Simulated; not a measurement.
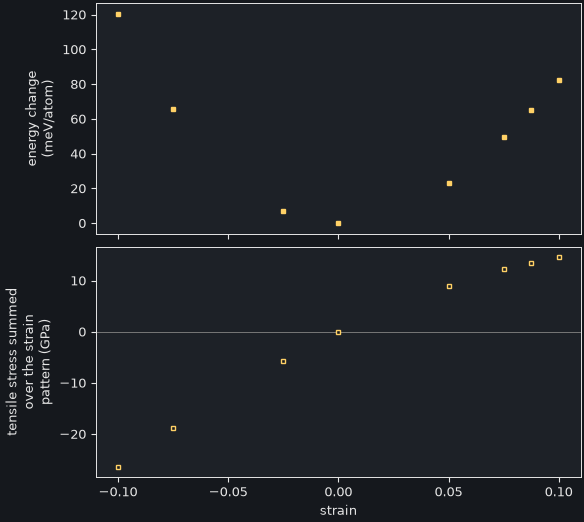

The picture above shows the energy change and tensile stress summed over the strain pattern against strain for Al₂Cu, space group Fm-3m (No. 225).

Starting cell:
```
CELL_PARAMETERS angstrom
-2.02463 2.02463 2.86301
2.02463 -2.02463 2.86301
2.02463 2.02463 -2.86301
ATOMIC_POSITIONS crystal
Al 0.75000 0.25000 0.50000
Al 0.25000 0.75000 0.50000
Cu 0.50000 0.50000 0.00000
```

Calculation: homogeneous strain of a crystal along one Voigt pattern with engineering shear, fractional coordinates fixed, by plane-wave density functional theory with PAW datasets, free energies less that of the undisturbed cell; scalar-relativistic. Level: PBEsol, no spin polarisation.

```json
{"setting": "wave cutoff", "value": "420 eV"}
{"setting": "k mesh", "value": "16×16×16"}
{"setting": "occupations", "value": "Gaussian"}
{"setting": "smearing width", "value": "0.15 eV"}
{"setting": "k shift", "value": "(0, 0, 0) (mesh steps)"}
{"setting": "start", "value": "relaxed"}
{"setting": "strain pattern", "value": "(0, 1, 0, 0, 0, 0) (xx yy zz yz xz xy with engineering shear)"}
```

The points at strain −0.0500 and 0.0250 are left out of the plot. What values does the calculation give there?

| strain | energy change (meV/atom) | tensile stress summed over the strain pattern (GPa) |
| --- | --- | --- |
| −0.0500 | 28 | −11.9 |
| 0.0250 | 6 | 4.9 |

Run times: 9 of the runs behind this (PBEsol single point; inputs of 3 atoms) took 5.9 to 8.8 s of wall time each (median 6.8 s), on one thread of AMD EPYC 9R45 (Zen 5). Launch command: `dft run input.yaml --threads 1 --pin off --max-ram 2560MiB --backend cpu --events-out ev --progress --plain --runs-dir out`. The hosts were shared, and the program was a development build.
